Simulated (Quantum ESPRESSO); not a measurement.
# ZrSe2 (P1) in Quantum ESPRESSO: convergence with density cutoff

Aim: find how far density cutoff must go before the results for ZrSe2 settle, at PBEsol. This setting moves, with any that are tied to it; all else stays.

All numbers are computed with Quantum ESPRESSO 7.5; they aren't measurements. Logs are shortened: lines on timing, memory, paths and dates and some standing lists are left out, and cuts for length are marked.

**1. The cell of the first run**

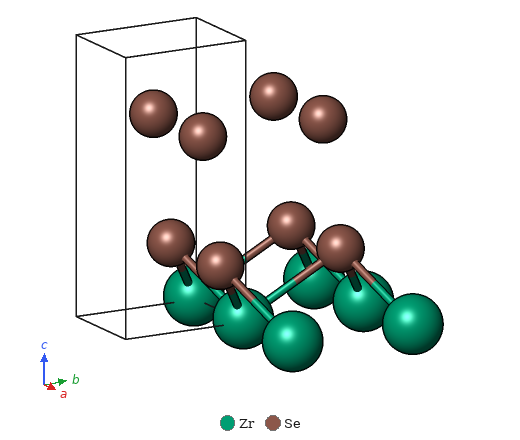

The structure, seen slightly off an axis (zirconium teal, selenium brown).

The cell isn't the ideal one: atoms moved at random, drawn with an rms of 0.1 Å.

**2. With density cutoff 180 Ry**

pw.in reads:

```
&CONTROL
  calculation = 'scf'
  prefix = 'pwscf'
  outdir = './tmp'
  pseudo_dir = './pseudo'
  tprnfor = .true.
  tstress = .true.
  disk_io = 'nowf'
/
&SYSTEM
  ibrav = 0
  nat = 3
  ntyp = 2
  ecutwfc = 45
  ecutrho = 180
  nbnd = 19
  occupations = 'smearing'
  smearing = 'fd'
  degauss = 0.00734986
/
&ELECTRONS
  conv_thr = 6d-10
  electron_maxstep = 120
  mixing_beta = 0.5
/
ATOMIC_SPECIES
Zr    91.2240 zr_pbesol_v1.uspp.F.UPF
Se    78.9710 se_pbesol_v1.uspp.F.UPF
CELL_PARAMETERS angstrom
   3.7980000000    0.0000000000    0.0000000000
  -1.8990000000    3.2891644836    0.0000000000
   0.0000000000    0.0000000000    6.1920000000
ATOMIC_POSITIONS crystal
Zr    -0.0103920000   -0.0164240000    0.0128600000
Se     0.6655450000    0.3695430000    0.7514120000
Se     0.3289980000    0.6530580000    0.2480820000
K_POINTS automatic
7 7 4 0 0 0
```

Potentials or basis: GBRV 1.5 PBEsol.

On the command line:

```bash
OMP_NUM_THREADS=1 pw.x -in pw.in > pw.out
```

It took 84 s on 1 thread of Arm Neoverse V1, shared host; peak memory 0.18 GiB.

Results:

- Free energy: -2531.0199 eV
- Pressure: -0.2 GPa
- Largest force: 0.831 eV/Å

**3. With density cutoff 225 Ry**

Changes to pw.in since step 2:

```diff
@@ -14,3 +14,3 @@
   ecutwfc = 45
-  ecutrho = 180
+  ecutrho = 225
   nbnd = 19
```

Potentials or basis: GBRV 1.5 PBEsol.

On the command line:

```bash
OMP_NUM_THREADS=1 pw.x -in pw.in > pw.out
```

Wall time 86 s (1 thread of Arm Neoverse V1, shared host); peak memory 0.21 GiB.

Results:

```
Free energy   : -2531.0201 eV
Pressure      : -0.1 GPa
Largest force : 0.831 eV/Å
```

**4. With density cutoff 270 Ry**

Changes to pw.in since step 3:

```diff
@@ -14,3 +14,3 @@
   ecutwfc = 45
-  ecutrho = 225
+  ecutrho = 270
   nbnd = 19
```

On the command line:

```bash
OMP_NUM_THREADS=1 pw.x -in pw.in > pw.out
```

It took 88 s on 1 thread of Arm Neoverse V1, shared host; peak memory 0.24 GiB.

Results:

* Free energy: -2531.0202 eV
* Pressure: -0.1 GPa
* Largest force: 0.831 eV/Å

**5. With density cutoff 315 Ry**

Changes to pw.in since step 4:

```diff
@@ -14,3 +14,3 @@
   ecutwfc = 45
-  ecutrho = 270
+  ecutrho = 315
   nbnd = 19
```

On the command line:

```bash
OMP_NUM_THREADS=1 pw.x -in pw.in > pw.out
```

Wall time 90 s (1 thread of Arm Neoverse V1, shared host); peak memory 0.27 GiB.

What came out:

```
Free energy   : -2531.0203 eV
Pressure      : -0.1 GPa
Largest force : 0.831 eV/Å
```

**6. With density cutoff 360 Ry**

Changes to pw.in since step 5:

```diff
@@ -14,3 +14,3 @@
   ecutwfc = 45
-  ecutrho = 315
+  ecutrho = 360
   nbnd = 19
```

Potentials or basis: GBRV 1.5 PBEsol.

On the command line:

```bash
OMP_NUM_THREADS=1 pw.x -in pw.in > pw.out
```

It took 93 s on 1 thread of Arm Neoverse V1, shared host; peak memory 0.31 GiB.

Results (log left out):

```yaml
Free_energy: -2531.0203 eV
Pressure: -0.1 GPa
Largest_force: 0.831 eV/Å
```

**7. With density cutoff 450 Ry**

Changes to pw.in since step 6:

```diff
@@ -14,3 +14,3 @@
   ecutwfc = 45
-  ecutrho = 360
+  ecutrho = 450
   nbnd = 19
```

On the command line:

```bash
OMP_NUM_THREADS=1 pw.x -in pw.in > pw.out
```

It took 97 s on 1 thread of Arm Neoverse V1, shared host; peak memory 0.39 GiB.

Results (log left out):

- Free energy: -2531.0203 eV
- Pressure: -0.1 GPa
- Largest force: 0.831 eV/Å

**8. With density cutoff 540 Ry**

Changes to pw.in since step 7:

```diff
@@ -14,3 +14,3 @@
   ecutwfc = 45
-  ecutrho = 450
+  ecutrho = 540
   nbnd = 19
```

On the command line:

```bash
OMP_NUM_THREADS=1 pw.x -in pw.in > pw.out
```

Wall time 1.7 min (1 thread of Arm Neoverse V1, shared host); peak memory 0.49 GiB.

It converged, with:

```yaml
Free_energy: -2531.0203 eV
Pressure: -0.1 GPa
Largest_force: 0.831 eV/Å
```

**9. With density cutoff 720 Ry**

Changes to pw.in since step 8:

```diff
@@ -14,3 +14,3 @@
   ecutwfc = 45
-  ecutrho = 540
+  ecutrho = 720
   nbnd = 19
```

Potentials or basis: GBRV 1.5 PBEsol.

On the command line:

```bash
OMP_NUM_THREADS=1 pw.x -in pw.in > pw.out
```

pw.out:

```text
This program is part of the open-source Quantum ESPRESSO suite
     for quantum simulation of materials; please cite
         "P. Giannozzi et al., J. Phys.:Condens. Matter 21 395502 (2009);
         "P. Giannozzi et al., J. Phys.:Condens. Matter 29 465901 (2017);
         "P. Giannozzi et al., J. Chem. Phys. 152 154105 (2020);
     in publications or presentations arising from this work. More details at

     G-vector sticks info
     --------------------
     sticks:   dense  smooth     PW     G-vecs:    dense   smooth      PW
     Sum        2563     649    199               170301    21409    3417

     Using Slab Decomposition

     bravais-lattice index     =            0
     lattice parameter (alat)  =       7.1772  a.u.
     unit-cell volume          =     521.9971 (a.u.)^3
     number of atoms/cell      =            3
     number of atomic types    =            2
     number of electrons       =        24.00
     number of Kohn-Sham states=           19
     kinetic-energy cutoff     =      45.0000  Ry
     charge density cutoff     =     720.0000  Ry
     scf convergence threshold =      6.0E-10
     mixing beta               =       0.5000
     number of iterations used =            8  plain     mixing
     Exchange-correlation= SLA  PW   PSX  PSC
                           (   1   4  10   8   0   0   0)

     celldm(1)=   7.177180  celldm(2)=   0.000000  celldm(3)=   0.000000
     celldm(4)=   0.000000  celldm(5)=   0.000000  celldm(6)=   0.000000

     crystal axes: (cart. coord. in units of alat)
               a(1) = (   1.000000   0.000000   0.000000 )
               a(2) = (  -0.500000   0.866025   0.000000 )
               a(3) = (   0.000000   0.000000   1.630332 )

     reciprocal axes: (cart. coord. in units 2 pi/alat)
               b(1) = (  1.000000  0.577350 -0.000000 )
               b(2) = (  0.000000  1.154701  0.000000 )
               b(3) = (  0.000000 -0.000000  0.613372 )

     PseudoPot. # 1 for Zr read from file:
     zr_pbesol_v1.uspp.F.UPF
     Pseudo is Ultrasoft + core correction, Zval = 12.0
     Generated by new atomic code, or converted to UPF format
     Using radial grid of  887 points,  6 beta functions with:
                l(1) =   0
                l(2) =   0
                l(3) =   1
                l(4) =   1
                l(5) =   2
                l(6) =   2
     Q(r) pseudized with  6 coefficients,  rinner =    1.200   1.200   1.200
                                                       1.200   1.200

     PseudoPot. # 2 for Se read from file:
     se_pbesol_v1.uspp.F.UPF
     Pseudo is Ultrasoft + core correction, Zval =  6.0
     Generated by new atomic code, or converted to UPF format
     Using radial grid of  877 points,  6 beta functions with:
                l(1) =   0
                l(2) =   0
                l(3) =   1
                l(4) =   1
                l(5) =   2
                l(6) =   2
     Q(r) pseudized with  8 coefficients,  rinner =    1.300   1.300   1.300
                                                       1.300   1.300

     atomic species   valence    mass     pseudopotential
     Zr               12.00    91.22400     Zr( 1.00)
     Se                6.00    78.97100     Se( 1.00)

     No symmetry found

   Cartesian axes

     site n.     atom                  positions (alat units)
         1        Zr     tau(   1) = (  -0.0021800  -0.0142236   0.0209661  )
         2        Se     tau(   2) = (   0.4807735   0.3200336   1.2250508  )
         3        Se     tau(   3) = (   0.0024690   0.5655648   0.4044560  )

     number of k points=    99  Fermi-Dirac smearing, width (Ry)=  0.0073
                       cart. coord. in units 2pi/alat
        k(    1) = (   0.0000000   0.0000000   0.0000000), wk =   0.0102041
        k(    2) = (   0.0000000   0.0000000   0.1533430), wk =   0.0204082
        k(    3) = (   0.0000000   0.0000000  -0.3066860), wk =   0.0102041
        k(    4) = (   0.0000000   0.1649572   0.0000000), wk =   0.0204082
        k(    5) = (   0.0000000   0.1649572   0.1533430), wk =   0.0204082
        k(    6) = (   0.0000000   0.1649572  -0.3066860), wk =   0.0204082
[... 91 lines left out ...]
        k(   98) = (  -0.2857143   0.4948717   0.3066860), wk =   0.0204082
        k(   99) = (   0.5714286   0.0000000  -0.3066860), wk =   0.0204082

     Dense  grid:   170301 G-vectors     FFT dimensions: (  64,  64, 100)

     Smooth grid:    21409 G-vectors     FFT dimensions: (  32,  32,  50)

     Initial potential from superposition of free atoms

     starting charge      23.9979, renormalised to      24.0000

     negative rho (up, down):  6.091E-02 0.000E+00
     Starting wfcs are   21 randomized atomic wfcs

     Self-consistent Calculation

     iteration #  1     ecut=    45.00 Ry     beta= 0.50
     Davidson diagonalization with overlap
     ethr =  1.00E-02,  avg # of iterations =  3.8

     Threshold (ethr) on eigenvalues was too large:
     Diagonalizing with lowered threshold

     Davidson diagonalization with overlap
     ethr =  4.43E-04,  avg # of iterations =  1.6

     negative rho (up, down):  6.187E-02 0.000E+00

     total energy              =    -186.00253125 Ry
     estimated scf accuracy    <       0.10849281 Ry

     iteration #  2     ecut=    45.00 Ry     beta= 0.50
     Davidson diagonalization with overlap
     ethr =  4.52E-04,  avg # of iterations =  2.0
[... 69 lines left out ...]
     iteration # 10     ecut=    45.00 Ry     beta= 0.50
     Davidson diagonalization with overlap
     ethr =  2.68E-12,  avg # of iterations =  4.0

     negative rho (up, down):  6.293E-02 0.000E+00

     End of self-consistent calculation

          k = 0.0000 0.0000 0.0000 (  2671 PWs)   bands (ev):

   -42.1694 -20.2614 -20.1557 -20.1516  -6.1339  -4.8002   2.4188   4.2985
     4.3784   6.9327   7.1014   7.1279   8.2179   8.3332   8.8150  11.2445
    11.5946  11.7960  12.3353

          k = 0.0000 0.0000 0.1533 (  2683 PWs)   bands (ev):

   -42.1694 -20.2616 -20.1557 -20.1516  -6.0346  -4.9561   2.8383   4.3083
     4.4040   6.1193   6.9002   7.0218   8.2014   8.3129   9.0581  11.4816
    11.8031  12.2887  12.8398
[... 313 lines left out ...]
          k =-0.1429 0.2474-0.1533 (  2669 PWs)   bands (ev):

   -42.1633 -20.2472 -20.2357 -20.1792  -5.5964  -4.9114   3.1853   3.9109
     4.3216   4.9259   5.6286   6.4809   8.4948   8.8205   9.8384  11.0371
    11.3527  14.3626  14.8851

          k = 0.1429-0.2474-0.1533 (  2669 PWs)   bands (ev):

   -42.1633 -20.2473 -20.2357 -20.1792  -5.5768  -4.9357   3.2479   3.8342
     4.3221   4.9376   5.6831   6.4321   8.4124   8.9639   9.7405  11.1324
    11.2953  14.4786  14.8002

          k = 0.2857 0.0000 0.1533 (  2669 PWs)   bands (ev):

   -42.1633 -20.2475 -20.2356 -20.1781  -5.6012  -4.9031   3.1810   3.8584
     4.3032   4.9231   5.6978   6.5051   8.3757   8.9538   9.7430  11.1193
    11.3430  14.2539  14.9298
[... 55 lines left out ...]
          k =-0.1429 0.4124-0.1533 (  2662 PWs)   bands (ev):

   -42.1585 -20.3062 -20.2229 -20.2051  -5.2471  -4.8525   3.0751   3.6728
     4.3605   4.7926   5.1681   5.6434   8.3783   9.2338   9.8744  11.2139
    12.2981  13.7064  15.2240

          k = 0.1429-0.4124-0.1533 (  2662 PWs)   bands (ev):

   -42.1585 -20.3062 -20.2229 -20.2051  -5.2759  -4.8143   2.9751   3.5044
     4.4782   4.5792   5.4011   6.0467   8.1243   9.5766   9.9050  10.9729
    11.9284  13.5868  14.3530

          k =-0.2857 0.3299 0.1533 (  2662 PWs)   bands (ev):

   -42.1586 -20.3052 -20.2224 -20.2039  -5.2537  -4.8429   3.0912   3.6004
     4.3202   4.7078   5.1995   5.7411   8.5426   9.0776   9.8549  11.3020
    12.3113  13.7015  14.9254
[... 13 lines left out ...]
          k = 0.2857-0.3299 0.1533 (  2662 PWs)   bands (ev):

   -42.1586 -20.3052 -20.2224 -20.2039  -5.3178  -4.7633   2.9716   3.4598
     4.3733   4.6595   5.2762   6.1564   8.3092   9.3358   9.9118  11.0288
    11.8676  13.8781  14.2837

          k =-0.2857-0.3299-0.1533 (  2662 PWs)   bands (ev):

   -42.1584 -20.3085 -20.2206 -20.2053  -5.2428  -4.8560   3.0805   3.6597
     4.3938   4.7421   5.1986   5.6633   8.4825   9.0885   9.8159  11.2081
    12.4364  13.7038  14.9157

          k = 0.4286-0.0825-0.1533 (  2662 PWs)   bands (ev):

   -42.1586 -20.3035 -20.2234 -20.2037  -5.2604  -4.8327   3.1044   3.5516
     4.3069   4.7310   5.1569   5.7743   8.5287   9.1848   9.8757  11.2937
    12.0837  13.7100  15.1806

          k =-0.4286 0.0825-0.1533 (  2662 PWs)   bands (ev):

   -42.1586 -20.3035 -20.2234 -20.2037  -5.3140  -4.7649   2.9805   3.4196
     4.3508   4.6267   5.3296   6.1784   8.2939   9.4443   9.9405  11.0355
    11.6922  13.7903  14.3207
[... 109 lines left out ...]
          k =-0.2857 0.4949-0.1533 (  2661 PWs)   bands (ev):

   -42.1559 -20.3059 -20.2551 -20.2112  -5.1280  -4.7140   3.1113   3.5021
     3.9504   4.7408   4.9986   5.4338   8.7522   9.3085   9.7520  11.2635
    12.0142  14.0909  15.0381

          k = 0.2857-0.4949-0.1533 (  2661 PWs)   bands (ev):

   -42.1559 -20.3059 -20.2551 -20.2112  -5.1199  -4.7229   3.0773   3.5177
     3.9839   4.7187   5.0201   5.4252   8.7190   9.3878   9.7232  11.2552
    12.0699  14.0775  14.6563

          k = 0.5714 0.0000 0.1533 (  2661 PWs)   bands (ev):

   -42.1559 -20.3037 -20.2561 -20.2117  -5.1206  -4.7196   3.1446   3.4444
     3.9416   4.6963   4.9943   5.4888   8.8467   9.3226   9.7371  11.2767
    11.8481  14.1337  14.9579
[... 13 lines left out ...]
          k = 0.5714 0.0000-0.3067 (  2662 PWs)   bands (ev):

   -42.1559 -20.3036 -20.2561 -20.2118  -5.1197  -4.7207   3.1011   3.3308
     4.0801   4.6366   5.1522   5.5273   8.7866   9.1410   9.6526  11.6164
    12.0936  14.1817  14.4483

     the Fermi energy is     7.3285 ev

!    total energy              =    -186.02656159 Ry
     estimated scf accuracy    <          3.8E-11 Ry
     smearing contrib. (-TS)   =      -0.00048326 Ry
     internal energy E=F+TS    =    -186.02607833 Ry

     The total energy is F=E-TS. E is the sum of the following terms:
     one-electron contribution =     -50.06155120 Ry
     hartree contribution      =      33.19264792 Ry
     xc contribution           =     -76.51046952 Ry
     ewald contribution        =     -92.64670554 Ry

     convergence has been achieved in  10 iterations

     negative rho (up, down):  6.293E-02 0.000E+00

     Forces acting on atoms (cartesian axes, Ry/au):

     atom    1 type  1   force =     0.00299861    0.00771594   -0.03054990
     atom    2 type  2   force =     0.00601953   -0.02197515    0.00296293
     atom    3 type  2   force =    -0.00901814    0.01425921    0.02758697

     Total force =     0.050749     Total SCF correction =     0.000005

     Computing stress (Cartesian axis) and pressure

     negative rho (up, down):  6.293E-02 0.000E+00
          total   stress  (Ry/bohr**3)                   (kbar)     P=       -1.48
  -0.00011877   0.00002987  -0.00007968          -17.47        4.39      -11.72
   0.00002987  -0.00001159   0.00019866            4.39       -1.70       29.22
  -0.00007968   0.00019866   0.00010016          -11.72       29.22       14.73

=------------------------------------------------------------------------------=
   JOB DONE.
=------------------------------------------------------------------------------=
```

Run time: 2 min. Hardware: 1 thread of Arm Neoverse V1, shared host; peak memory 0.66 GiB.

Results:

- Free energy: -2531.0203 eV
- Pressure: -0.1 GPa
- Largest force: 0.831 eV/Å

**10. The series at a glance**

| density cutoff | energy less the tightest run, at zero smearing (meV/atom) | SCF cycles | CPU time (s) | peak memory (GiB) |
| --- | --- | --- | --- | --- |
| 180 Ry | 0.13 | 10 | 84 | 0.18 |
| 225 Ry | 0.08 | 10 | 86 | 0.21 |
| 270 Ry | 0.04 | 10 | 88 | 0.24 |
| 315 Ry | 0.00 | 10 | 90 | 0.27 |
| 360 Ry | 0.01 | 10 | 93 | 0.31 |
| 450 Ry | 0.01 | 10 | 97 | 0.39 |
| 540 Ry | 0.00 | 10 | 100 | 0.49 |
| 720 Ry | 0.00 | 10 | 120 | 0.66 |

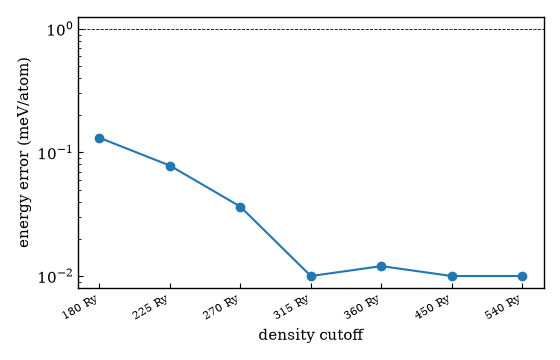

Size of the energy error against the tightest run, which is left out; errors under 0.01 meV/atom are drawn at 0.01, and the dashed line marks 1 meV/atom.

Against the tightest run, the energy stays within 1 meV/atom from 180 Ry on. The tightest run that finished is the yardstick and may itself not be fully converged.
